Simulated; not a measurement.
Single-point calculation of BaCo$_{2}$As$_{2}$

BaCo$_{2}$As$_{2}$ (I4/mmm, 5 atoms in the cell), computed with DFT PBE, scalar-relativistic, plane waves, PAW, no spin polarisation.

The structure derives from a Materials Project entry. It belongs to a series of runs on one base structure; here: input drawn at random. Figures and captions count atoms from 1; the log counts them from 0 in places.

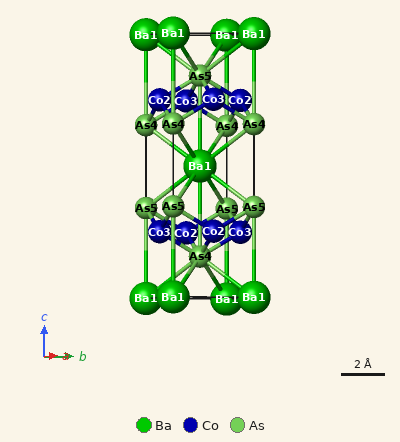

Figure 1. The structure (ball-and-stick view of the cell 2 times as large as that of the calculation, set on its symmetry axes, seen at an oblique angle; atoms are numbered from 1 in the order of the input).

Input
```yaml
crystal:
  lattice:
    - [-2.0009678431, 2.0009678431, 6.1956056272]
    - [2.0009678431, -2.0009678431, 6.1956056272]
    - [2.0009678431, 2.0009678431, -6.1956056272]
  atoms:
    - { symbol: Ba, position: [0.0, 0.0, 0.0] }
    - { symbol: Co, position: [0.75, 0.25, 0.5] }
    - { symbol: Co, position: [0.25, 0.75, 0.5] }
    - { symbol: As, position: [0.65708188, 0.65708188, 0.0] }
    - { symbol: As, position: [0.34291812, 0.34291812, 0.0] }
basis:
  ecutwfc: 420
kpoints:
  mp_grid: { grid: [2, 2, 2] }
hamiltonian:
  xc: pbe
scf:
  occupations: { method: gaussian, width: 0.1 }
output:
  forces: true
  stress: true
  eigenvalues: true
```

Run on 1 thread of an x86-64 CPU, shared host.

Launch command:
```bash
dft run input.yaml --threads 1 --pin off --max-ram 1331MiB --backend cpu --events-out ev --progress --plain --runs-dir out
```

The program's output
```
basis.fft_grid_basis auto: the FFT boxes are laid along the combinations [[1, 0, 1], [0, 1, 1], [0, 0, 1]] of the cell's own vectors, 4.002, 4.002 and 6.811 Å long. The dense box has 27×27×48 points. Along the cell's own vectors, as sized, it would have 48×48×48, 3.16 times as many. Of the 16 symmetry operations that the crystal satisfies within crystal.symmetry.tolerance (time reversal apart; of a slab, those that keep its plane) the dense box along the cell's own vectors carries 16, and the one as laid loses 12 of those. basis.fft_grid_basis: typed keeps the cell's own vectors: state it where this run's energies or levels are differenced outside the engine with another run's, or held beside a run that keeps those vectors.
Engine: dft, x86_64-unknown-linux-gnu
Pseudopotentials: kind: paw
Pseudopotential: Ba, paw, valence charge 10, recommended cutoff 420 eV (normal), Ba.paw
Pseudopotential: Co, paw, valence charge 17, recommended cutoff 420 eV (normal), Co.paw
Pseudopotential: As, paw, valence charge 15, recommended cutoff 420 eV (normal), As.paw
Functional definition: PBE
  parameter kappa = 0.804
  parameter beta = 0.06672455060314922
  exchange = pbe_x(kappa = kappa, mu = beta*pi^2/3)
  correlation = pbe_c(beta = beta)
Crystal: 5 atoms, lattice volume = 99.226 Å³
Basis set: ecut = 420 eV, 1953 PW (Γ), FFT grids on a1+a3, a2+a3, a3, exchange–correlation on 54×54×96 points (8 copies of the dense FFT grid, shifted against one another)
Bands: 45, of which v1, the nominal top of the filled ones, is band 37 counted from 1 (36 counted from 0)
Symmetry: 16 space group operations
Space group: I4/mmm (ITA 139), of the structure as read, at distance tolerance 4.6e-5 Å
k-points: 4 of 8
Non-local potential: Ba, projectors of the file, l = 0: 3, l = 1: 2, l = 2: 2, l = 3: 2
Non-local potential: Co, projectors of the file, l = 0: 3, l = 1: 2, l = 2: 3, l = 3: 1
Non-local potential: As, projectors of the file, l = 0: 2, l = 1: 2, l = 2: 3, l = 3: 1
PAW form: soft (Blöchl's): semilocal exchange-correlation on the pseudo side does not see the compensation charge
PAW one-centre angular grid: Ba, 194 points (default); XC on 64 Gauss nodes
PAW one-centre angular grid: Co, 590 points (default); XC on 64 Gauss nodes
PAW one-centre angular grid: As, 590 points (default); XC on 64 Gauss nodes
Initial density: superposition of atomic densities (neutral atoms: chi_scale 0, normalization atom), corrected by the library's trained network
Initial wavefunctions: pseudopotential atomic-orbital guess
Functional: x = pbe(κ = 0.804, μ = 0.2195149727645171), c = pbe(β = 0.06672455060314922)
SCF iter   1: F=—  HF=-25917.530786 eV  |F-HF|=—  |Δ(HF+E_count)|=         —  Δρ=6.68e-3  dr2=4.13e-2  ethr=1.77e-3  ⟨swp⟩=9.0  Hψ=822  notcnv=0  defer=1
preconditioner: auto → Kerker (q_TF=auto, 2.598 Å⁻¹)  [metal: Δε(μ)=0.076 eV  Ē_g=8.050 eV  σ=0.100 eV  W_gap=0.39  n_scr=32 (ndim 8)  ℏωp=22.4 eV  f_vac=0.000  D(μ)=5.42/eV (n_scr^D=54)]
SCF iter   2: F=—  HF=-25917.522685 eV  |F-HF|=—  |Δ(HF+E_count)|=   8.10e-3  Δρ=2.50e-3  dr2=1.76e-2  ethr=5.58e-5  ⟨swp⟩=2.0  Hψ=222  notcnv=0  defer=1
SCF iter   3: F=—  HF=-25917.519089 eV  |F-HF|=—  |Δ(HF+E_count)|=   3.60e-3  Δρ=1.00e-3  dr2=4.68e-3  ethr=2.37e-5  ⟨swp⟩=2.0  Hψ=233  notcnv=0  defer=1
SCF iter   4: F=—  HF=-25917.518032 eV  |F-HF|=—  |Δ(HF+E_count)|=   1.06e-3  Δρ=3.38e-4  dr2=1.88e-4  ethr=6.32e-6  ⟨swp⟩=2.0  Hψ=288  notcnv=0
automatic band count: iteration 4 solves 44 bands in place of 45: the levels show a gap, and the empty bands left out lie too high to hold charge; the band table lists the bands solved (type scf.n_extra_bands for more)
SCF iter   5: F=—  HF=-25917.518003 eV  |F-HF|=—  |Δ(HF+E_count)|=   2.97e-5  Δρ=1.90e-4  dr2=5.57e-5  ethr=2.54e-7  ⟨swp⟩=2.2  Hψ=316  notcnv=0
SCF iter   6: F=—  HF=-25917.518007 eV  |F-HF|=—  |Δ(HF+E_count)|=   4.72e-6  Δρ=6.25e-5  dr2=4.58e-6  ethr=7.52e-8  ⟨swp⟩=2.0  Hψ=284  notcnv=0
SCF iter   7: F=—  HF=-25917.518006 eV  |F-HF|=—  |Δ(HF+E_count)|=   9.53e-7  Δρ=2.14e-5  dr2=6.24e-7  ethr=6.19e-9  ⟨swp⟩=2.0  Hψ=314  notcnv=0
SCF iter   8: F=—  HF=-25917.518006 eV  |F-HF|=—  |Δ(HF+E_count)|=   3.08e-7  Δρ=1.23e-5  dr2=1.62e-7  ethr=1.35e-10  ⟨swp⟩=9.8  Hψ=869  notcnv=0
SCF iter   9: F=-25917.518006 eV  HF=-25917.518006 eV  |F-HF|=1.70e-9  |Δ(HF+E_count)|=   3.17e-8  Δρ=3.63e-6  dr2=1.26e-8  ethr=1.35e-10  ⟨swp⟩=4.5  Hψ=666  notcnv=0
SCF 1 converged in 9 iterations: F = -25917.518006 eV  dr2 = 1.26e-8
  greatest PAW one-centre occupation: 1.001 electrons in one spin orbital (limit 2), on the Co atom at site 2 (counted from 0), in its partial waves of l = 1
```

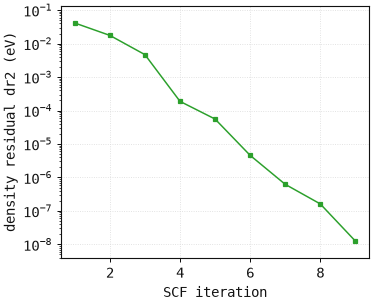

Figure 2. Convergence of the self-consistent field: density residual dr2 against the SCF iteration. The residual falls at every step.

```
SCF converged after 9 iterations
Free energy (F): -25917.518006 eV
Harris-Foulkes:  -25917.518006 eV  (|F-HF|=1.70e-9)
Internal energy: -25917.495450 eV  (E = F + TS)
E sigma→0 (E₀):  -25917.506728 eV
Entropy (-TS):   -0.022556 eV (-4.511 meV/atom)
Fermi energy:    12.704980 eV
--- Per-component energies (eV) ---
  E_band       = -1089.445026
  E_kinetic    = 1288.446086
  E_local      = -13907.782052  (includes V_loc(G=0)·N_el)
  E_nonlocal   = -365.329437
  E_hartree    = 6582.691101
  E_xc         = -646.087985
  E_vxc        = -706.908899  (∫ρ·V_xc dr)
  E_paw        = -11934.639174  (= ΣΔE_a)
  E_vpaw       = -563.261184  (= ΣTr[D̂ρ^β])
  E_aug_tail   = 0.000217  (compensation charges beyond the density's cutoff)
  E_ewald      = -6934.794207
  E_smearing   = -0.022556  (= −TS)
  E_closure    = 0.000000  (closes the sum)
  Σ components = -25917.518006   (vs F -25917.518006, Δ=0.00e0)
--- Forces (eV/Å), atoms counted from 1 ---
  atom   1  Ba    -0.00000000     0.00000000     0.00000000
  atom   2  Co     0.00000000    -0.00000000     0.00000000
  atom   3  Co     0.00000000     0.00000000     0.00000000
  atom   4  As     0.00000000     0.00000000    -0.14581884
  atom   5  As     0.00000000     0.00000000     0.14581884
  max |Σ_I F_I| component: 5.55e-17 eV/Å
--- Stress (GPa, compression-positive) ---
       -1.539143       0.000000      -0.000000
        0.000000      -1.539143      -0.000000
        0.000000       0.000000       1.947551
  P = ⅓ Tr σ = -0.3769 GPa (-3.769 kbar)
--- Band table (eV) ---
  k-point 0: bands = ["-82.0028", "-81.9958", "-45.3854", "-45.3854", "-45.3439", "-45.3439", "-45.2378", "-45.2292", "-22.8326", "-22.8303", "-22.8220", "-22.8220", "-22.8202", "-22.8202", "-22.8157", "-22.8130", "-22.8065", "-22.8064", "-15.3371", "-0.8269", "-0.3504", "-0.3504", "0.1013", "2.2092", "7.6609", "9.0853", "9.2717", "9.2717", "9.5923", "9.5923", "10.0935", "11.4871", "11.6061", "11.8672", "12.0852", "12.0852", "12.5134", "13.0431", "15.0138", "15.0138", "15.6439", "15.7293", "16.3335", "16.6007"]
  k-point 1: bands = ["-81.9992", "-81.9992", "-45.3906", "-45.3906", "-45.3400", "-45.3400", "-45.2332", "-45.2332", "-22.8293", "-22.8293", "-22.8249", "-22.8246", "-22.8212", "-22.8210", "-22.8149", "-22.8148", "-22.8064", "-22.8055", "-15.2230", "-0.9726", "-0.9618", "-0.3960", "1.6488", "1.8601", "6.9269", "7.2852", "9.1852", "9.1942", "9.6934", "10.5037", "10.5660", "10.7571", "10.9512", "11.4762", "11.5251", "11.7520", "11.7529", "12.0680", "12.7221", "12.7886", "15.8850", "16.6207", "17.9537", "18.0916"]
  k-point 2: bands = ["-81.9992", "-81.9992", "-45.3653", "-45.3653", "-45.3646", "-45.3646", "-45.2333", "-45.2333", "-22.8305", "-22.8304", "-22.8230", "-22.8227", "-22.8214", "-22.8212", "-22.8144", "-22.8143", "-22.8067", "-22.8058", "-15.2778", "-1.3213", "-0.5379", "-0.2636", "1.3209", "1.6717", "7.5974", "8.0979", "9.2413", "9.3491", "9.5450", "9.5720", "11.0030", "11.0524", "11.1289", "11.1977", "11.5838", "11.6410", "13.2718", "13.5070", "13.6459", "14.1923", "15.0775", "15.6962", "16.2461", "16.9966"]
  k-point 3: bands = ["-82.0028", "-81.9958", "-45.3854", "-45.3854", "-45.3439", "-45.3439", "-45.2378", "-45.2292", "-22.8326", "-22.8303", "-22.8222", "-22.8222", "-22.8200", "-22.8200", "-22.8157", "-22.8131", "-22.8073", "-22.8056", "-15.3365", "-1.1883", "-0.3506", "-0.3506", "1.0142", "1.6159", "8.1100", "8.8554", "9.1327", "9.1327", "9.7320", "9.7320", "10.0953", "11.2262", "11.8715", "12.2492", "12.2492", "12.2647", "12.5134", "12.5803", "13.5547", "14.8014", "14.8014", "15.5769", "16.9140", "17.7742"]
```

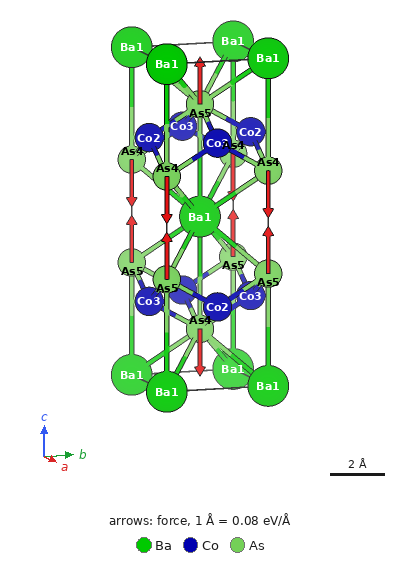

Figure 3. Forces on the atoms as red arrows (ball-and-stick view of the cell 2 times as large as that of the calculation, set on its symmetry axes, seen slightly off an axis; atoms are numbered from 1 in the order of the input). The largest act on As4, As5 (0.15 eV/Å). 

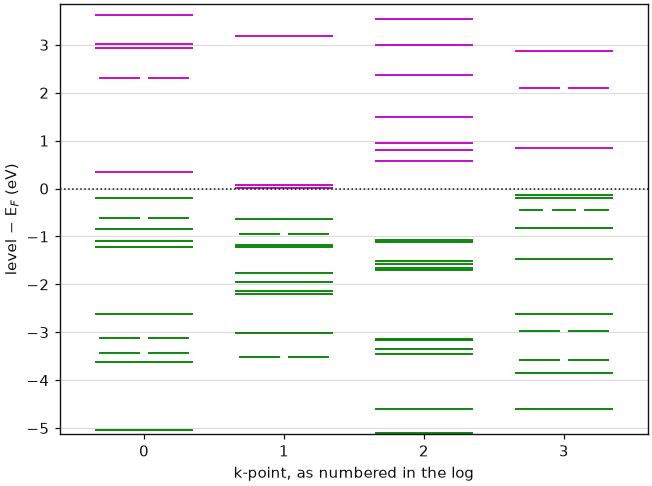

Figure 4. Kohn–Sham levels near the Fermi level (dotted) at the few k-points that the log prints; levels within 0.02 eV of each other stand side by side. The system is metallic on the full mesh.

Summary

```json
{"quantity": "outcome", "value": "converged"}
{"quantity": "space group (tolerance 0.01 Å)", "value": "I4/mmm (139)"}
{"quantity": "electrons treated", "value": "74"}
{"quantity": "free energy", "value": "−25917.5180 eV"}
{"quantity": "Fermi energy", "value": "12.705 eV"}
{"quantity": "gap on the k-point mesh", "value": "none (metallic)"}
{"quantity": "pressure", "value": "−0.38 GPa"}
{"quantity": "largest force (length of the vector)", "value": "0.146 eV/Å"}
{"quantity": "wall time", "value": "3.7 s"}
{"quantity": "peak memory", "value": "0.37 GiB"}
```

Notes

The k-point mesh is coarse (a preliminary or cheap run), so energies and forces are approximate. The run has no spin polarisation, so a magnetic state may lie lower.
